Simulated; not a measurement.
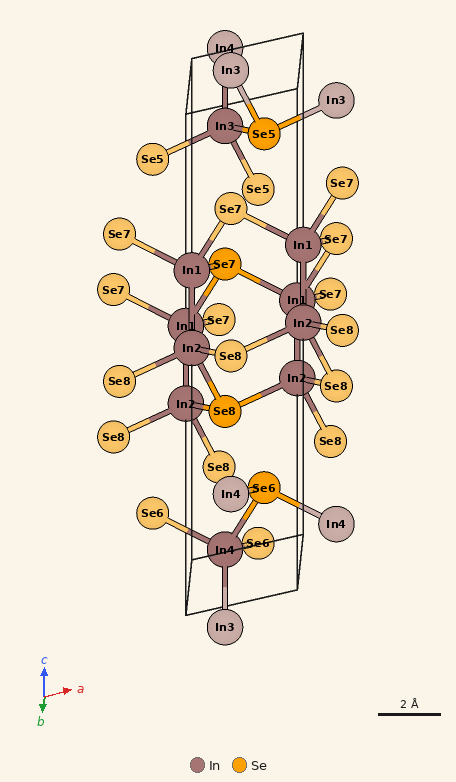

The input geometry of the first run (ball-and-stick view of the cell of the calculation, seen at an oblique angle; neighbours outside the cell are drawn fainter; atoms are numbered from 1 in the order of the input).

**InSe: a changed input and its effect**

System: InSe (P-6m2, 8 atoms in the cell).
Method of the first run: DFT PBE, scalar-relativistic, plane waves, PAW, no spin polarisation.

The structure derives from a Materials Project entry. Text and figures count atoms from 1; the logs count them from 0 in places.

### Input, the first run
```yaml
crystal:
  lattice:
    - [4.0473293151, 0.0, 0.0]
    - [-2.0236646576, 3.5050900044, 0.0]
    - [0.0, 0.0, 18.05206491]
  atoms:
    - { symbol: In, position: [0.0, 0.0, 0.57739368] }
    - { symbol: In, position: [0.0, 0.0, 0.42260632] }
    - { symbol: In, position: [0.33333333, 0.66666667, 0.92260951] }
    - { symbol: In, position: [0.33333333, 0.66666667, 0.07739049] }
    - { symbol: Se, position: [0.66666667, 0.33333333, 0.85300007] }
    - { symbol: Se, position: [0.66666667, 0.33333333, 0.14699993] }
    - { symbol: Se, position: [0.33333333, 0.66666667, 0.64701572] }
    - { symbol: Se, position: [0.33333333, 0.66666667, 0.35298428] }
basis:
  ecutwfc: 500
  fft_grid_basis: typed
kpoints:
  mp_grid: { grid: [9, 9, 2] }
hamiltonian:
  xc: pbe
scf:
  occupations: { method: gaussian, width: 0.05 }
output:
  forces: true
  stress: true
  eigenvalues: true
  bader: true
  write_density: true
  volumetric_format: npy
  elf: true
```

Launched with:
```bash
dft run input.yaml --threads 2 --pin off --max-ram 4096MiB --backend cpu --events-out ev --progress --plain --runs-dir out
```

Hardware: 2 threads of Intel Xeon (Sapphire Rapids), 32 GiB of memory available, shared host.

### Output, shortened to warnings, some set-up lines, iterations and results (the first run)
```
Basis set: ecut = 500 eV, 6563 PW (Γ), exchange–correlation on 60×60×270 points (8 copies of the dense FFT grid, shifted against one another)
Symmetry: 12 space group operations
k-points: 24 of 162 (time reversal used)
Initial density: superposition of atomic densities (neutral atoms: chi_scale 0, normalization atom), corrected by the library's trained network
[...]
SCF iter   1: F=—  HF=-44271.874457 eV  |F-HF|=—  |Δ(HF+E_count)|=         —  Δρ=1.75e-3  dr2=1.28e-2  ethr=1.77e-3  ⟨swp⟩=6.1  Hψ=6591  notcnv=0  defer=3
SCF iter   2: F=—  HF=-44271.871273 eV  |F-HF|=—  |Δ(HF+E_count)|=   3.18e-3  Δρ=7.59e-4  dr2=1.59e-3  ethr=1.10e-5  ⟨swp⟩=2.0  Hψ=2836  notcnv=0  defer=65
SCF iter   3: F=—  HF=-44271.871434 eV  |F-HF|=—  |Δ(HF+E_count)|=   1.61e-4  Δρ=3.70e-4  dr2=3.98e-4  ethr=1.37e-6  ⟨swp⟩=3.0  Hψ=2888  notcnv=0  defer=65
SCF iter   4: F=—  HF=-44271.871615 eV  |F-HF|=—  |Δ(HF+E_count)|=   1.81e-4  Δρ=6.71e-5  dr2=1.64e-5  ethr=3.43e-7  ⟨swp⟩=2.0  Hψ=1936  notcnv=0  defer=65
SCF iter   5: F=—  HF=-44271.871758 eV  |F-HF|=—  |Δ(HF+E_count)|=   1.42e-4  Δρ=1.90e-5  dr2=1.60e-6  ethr=1.41e-8  ⟨swp⟩=2.8  Hψ=2771  notcnv=0  defer=65
SCF iter   6: F=—  HF=-44271.871760 eV  |F-HF|=—  |Δ(HF+E_count)|=   2.07e-6  Δρ=7.01e-6  dr2=2.53e-7  ethr=1.38e-9  ⟨swp⟩=2.0  Hψ=2896  notcnv=0  defer=65
SCF iter   7: F=-44271.871760 eV  HF=-44271.871760 eV  |F-HF|=1.49e-8  |Δ(HF+E_count)|=   8.35e-8  Δρ=2.60e-6  dr2=2.48e-8  ethr=8.62e-11  ⟨swp⟩=10.0  Hψ=7113  notcnv=0
SCF 1 converged in 7 iterations: F = -44271.871760 eV  dr2 = 2.48e-8
SCF converged after 7 iterations
Free energy (F): -44271.871760 eV
Harris-Foulkes:  -44271.871760 eV  (|F-HF|=1.49e-8)
Internal energy: -44271.871760 eV  (E = F + TS)
E sigma→0 (E₀):  -44271.871760 eV
Fermi energy:    6.292264 eV
--- Per-component energies (eV) ---
  E_band       = -1947.400210
  E_kinetic    = 1444.984833
  E_local      = -16965.549855  (includes V_loc(G=0)·N_el)
  E_nonlocal   = -914.495814
  E_hartree    = 7807.417201
  E_xc         = -1276.965368
  E_vxc        = -788.249645  (∫ρ·V_xc dr)
  E_paw        = -24265.584672  (= ΣΔE_a)
  E_vpaw       = -338.926004  (= ΣTr[D̂ρ^β])
  E_aug_tail   = -0.000797  (compensation charges beyond the density's cutoff)
  E_ewald      = -10101.677288
  E_smearing   = -0.000000  (= −TS)
  E_closure    = 0.000000  (closes the sum)
  Σ components = -44271.871760   (vs F -44271.871760, Δ=0.00e0)
--- Forces (eV/Å), atoms counted from 1 ---
  atom   1  In    -0.00000000     0.00000000    -0.09583101
  atom   2  In    -0.00000000     0.00000000     0.09583101
  atom   3  In    -0.00000000     0.00000000     0.09697328
  atom   4  In    -0.00000000     0.00000000    -0.09697328
  atom   5  Se     0.00000000     0.00000000    -0.23863060
  atom   6  Se     0.00000000     0.00000000     0.23863060
  atom   7  Se     0.00000000    -0.00000000     0.23747629
  atom   8  Se     0.00000000    -0.00000000    -0.23747629
  max |Σ_I F_I| component: 2.78e-17 eV/Å
--- Stress (GPa, compression-positive) ---
        1.423939      -0.000000       0.000000
       -0.000000       1.423939       0.000000
        0.000000       0.000000       1.387550
  P = ⅓ Tr σ = 1.4118 GPa (14.118 kbar)
--- Bader charges: 8 sites ---
  site symbol  charge [e]  shift [e]
     0     In      0.6985     0.0018
     1     In      0.6985     0.0018
     2     In      0.6990     0.0018
     3     In      0.6990     0.0018
     4     Se     -0.6990     0.0018
     5     Se     -0.6990     0.0018
     6     Se     -0.6985     0.0018
     7     Se     -0.6985     0.0018
  estimated error of the sums over rays = 2.8e-4 e
```

For the second run the input was changed thus:
```diff
-  xc: pbe
+  xc: r2scan
-  elf: true
```

What does this change do to the results?

The total energies belong to different methods, so their difference says nothing on which is more stable or more accurate. The gap on the mesh goes from 0.73 to 1.14 eV. The pressure goes from 1.41 to −0.14 GPa. The largest force goes from 0.239 to 0.029 eV/Å. The functional changes from PBE to r2SCAN. The number of SCF iterations is the same.

### Output, shortened to warnings, some set-up lines, iterations and results (the second run)
```
Basis set: ecut = 500 eV, 6563 PW (Γ), exchange–correlation on 120×120×540 points (64 copies of the dense FFT grid, shifted against one another)
Symmetry: 12 space group operations
k-points: 24 of 162 (time reversal used)
Initial density: superposition of atomic densities (neutral atoms: chi_scale 0, normalization atom), corrected by the library's trained network
[...]
SCF iter   1: F=—  HF=-44365.194965 eV  |F-HF|=—  |Δ(HF+E_count)|=         —  Δρ=5.54e-3  dr2=7.13e-2  dr2_τ=3.01e-2  ethr=1.77e-3  ⟨swp⟩=6.1  Hψ=6646  notcnv=0  defer=6
SCF iter   2: F=—  HF=-44365.218148 eV  |F-HF|=—  |Δ(HF+E_count)|=   2.32e-2  Δρ=2.39e-3  dr2=1.10e-2  dr2_τ=4.57e-4  ethr=6.15e-5  ⟨swp⟩=2.5  Hψ=3114  notcnv=0  defer=174
SCF iter   3: F=—  HF=-44365.218345 eV  |F-HF|=—  |Δ(HF+E_count)|=   1.97e-4  Δρ=6.53e-4  dr2=1.19e-3  dr2_τ=4.02e-5  ethr=9.52e-6  ⟨swp⟩=2.0  Hψ=2358  notcnv=0  defer=102
SCF iter   4: F=—  HF=-44365.218469 eV  |F-HF|=—  |Δ(HF+E_count)|=   1.24e-4  Δρ=1.81e-4  dr2=1.17e-4  dr2_τ=3.84e-6  ethr=1.03e-6  ⟨swp⟩=3.0  Hψ=2898  notcnv=0  defer=102
SCF iter   5: F=—  HF=-44365.218485 eV  |F-HF|=—  |Δ(HF+E_count)|=   1.61e-5  Δρ=5.28e-5  dr2=1.16e-5  dr2_τ=2.63e-7  ethr=1.01e-7  ⟨swp⟩=3.0  Hψ=2898  notcnv=0  defer=102
SCF iter   6: F=—  HF=-44365.218611 eV  |F-HF|=—  |Δ(HF+E_count)|=   1.26e-4  Δρ=1.68e-5  dr2=1.68e-6  dr2_τ=1.99e-8  ethr=1.00e-8  ⟨swp⟩=2.2  Hψ=2386  notcnv=0  defer=102
SCF iter   7: F=-44365.218612 eV  HF=-44365.218612 eV  |F-HF|=8.55e-8  |Δ(HF+E_count)|=   5.86e-7  Δρ=5.31e-6  dr2=9.76e-8  dr2_τ=7.40e-9  ethr=8.62e-11  ⟨swp⟩=8.1  Hψ=7295  …
SCF 1 converged in 7 iterations: F = -44365.218612 eV  dr2 = 9.76e-8
SCF converged after 7 iterations
Free energy (F): -44365.218612 eV
Harris-Foulkes:  -44365.218612 eV  (|F-HF|=8.55e-8)
Internal energy: -44365.218612 eV  (E = F + TS)
E sigma→0 (E₀):  -44365.218612 eV
Fermi energy:    6.246344 eV
--- Per-component energies (eV) ---
  E_band       = -2033.526264
  E_kinetic    = 1443.959265
  E_local      = -16975.648175  (includes V_loc(G=0)·N_el)
  E_nonlocal   = -909.613745
  E_hartree    = 7815.246304
  E_xc         = -1194.686902
  E_vxc        = -846.912107  (∫ρ·V_xc dr)
  E_paw        = -24439.600377  (= ΣΔE_a)
  E_vpaw       = -426.427516  (= ΣTr[D̂ρ^β])
  E_aug_tail   = -0.000797  (compensation charges beyond the density's cutoff)
  E_vtau       = 50.627799  (kinetic-family band-sum trace: ∫τ·v_τ [+ j·A + Jᵃ·Aᵃ] dr)
  E_ewald      = -10101.677288
  E_core_change = -3.196898  (= ΣΔE_core)
  E_smearing   = -0.000000  (= −TS)
  E_closure    = -0.000000  (closes the sum)
  Σ components = -44365.218612   (vs F -44365.218612, Δ=0.00e0)
--- Forces (eV/Å), atoms counted from 1 ---
  atom   1  In    -0.00000000     0.00000000     0.02336300
  atom   2  In    -0.00000000     0.00000000    -0.02336300
  atom   3  In    -0.00000000     0.00000000    -0.02281066
  atom   4  In    -0.00000000     0.00000000     0.02281066
  atom   5  Se     0.00000000    -0.00000000    -0.02921230
  atom   6  Se     0.00000000    -0.00000000     0.02921230
  atom   7  Se     0.00000000     0.00000000     0.02867193
  atom   8  Se     0.00000000    -0.00000000    -0.02867193
  max |Σ_I F_I| component: 3.47e-17 eV/Å
--- Stress (GPa, compression-positive) ---
       -0.164768      -0.000000       0.000000
        0.000000      -0.164768       0.000000
        0.000000       0.000000      -0.102262
  P = ⅓ Tr σ = -0.1439 GPa (-1.439 kbar)
--- Bader charges: 8 sites ---
  site symbol  charge [e]  shift [e]
     0     In      0.7722     0.0019
     1     In      0.7722     0.0019
     2     In      0.7726     0.0019
     3     In      0.7726     0.0019
     4     Se     -0.7725     0.0019
     5     Se     -0.7726     0.0019
     6     Se     -0.7722     0.0019
     7     Se     -0.7722     0.0019
  estimated error of the sums over rays = 2.5e-4 e
```

### The two runs side by side

```tsv
quantity	the first run	the second run
outcome	converged	converged
free energy per atom (eV)	−5533.9840	−5545.6523
gap on the mesh (eV)	0.73	1.14
pressure (GPa)	1.41	−0.14
largest force (eV/Å)	0.239	0.029
SCF iterations	7	7
irreducible k-points	24	24
plane waves at Γ	6563	6563
wall time (shared host)	52 s	61 s
```
